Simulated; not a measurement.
```xyz
8
Lattice="3.6300 0.0000 0.0000 -1.8150 3.1437 0.0000 0.0000 0.0000 17.7755" Properties=species:S:1:pos:R:3 pbc="T T T"
Ga    0.0000    2.0958    3.2081
Ga    1.8150    1.0479   12.0958
Ga    0.0000    2.0958    5.6796
Ga    1.8150    1.0479   14.5673
S     0.0000    2.0958   11.0131
S     1.8150    1.0479    2.1254
S     0.0000    2.0958   15.6501
S     1.8150    1.0479    6.7623
```

Space group P6₃/mmc; a structure taken from a database or generated by program, which may or may not match a known phase.

Computed with DFT PBE, scalar-relativistic, plane waves, PAW.

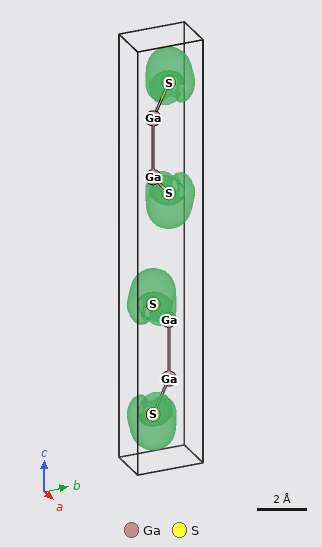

GaS. Isosurface of the electron localisation function at 0.8 (green), seen slightly off an axis. Only the valence region is drawn (cores and ρ < 0.01 e/Å³ removed). Sticks mark near contacts.

Core electrons are frozen (PAW), and the valence fields are smoothed inside the atomic spheres.

Where are the electrons localised?

Answer. The surface consists of four regions wrapped around S (the valence shell of each), counted in one cell of 8 atoms. Any copies at cell faces, edges or corners count once. Profiles from the grid: Ga–S (2.36 Å): the ELF peaks at about 0.90 in the valence shell of S, 0.8 Å from its nucleus, and is about 0.65 at the midpoint. Ga–Ga (2.47 Å): the ELF peaks at about 0.75 between the atoms.

Which way does charge flow, and how much by Bader's partition?

Answer. Electrons move from Ga towards S. Bader charges: Ga +0.82 and S −0.82 e.

Does the calculation give a band gap?

Answer. It is gapped, with a Kohn–Sham gap of 2.0 eV on the k-point mesh (the band edges may lie off the mesh, which would make the gap smaller).

Run time: a run of the PBE single point behind this (8 atoms in its input) needed 4.8 min of wall time on one thread of Intel Xeon Platinum 8259CL (Skylake/Cascade Lake), with a peak memory of 1.1 GiB. The command was `dft run input.yaml --threads 1 --pin off --max-ram 2560MiB --backend cpu --events-out ev --progress --plain --runs-dir out`. The host was shared, and the program was a development build.
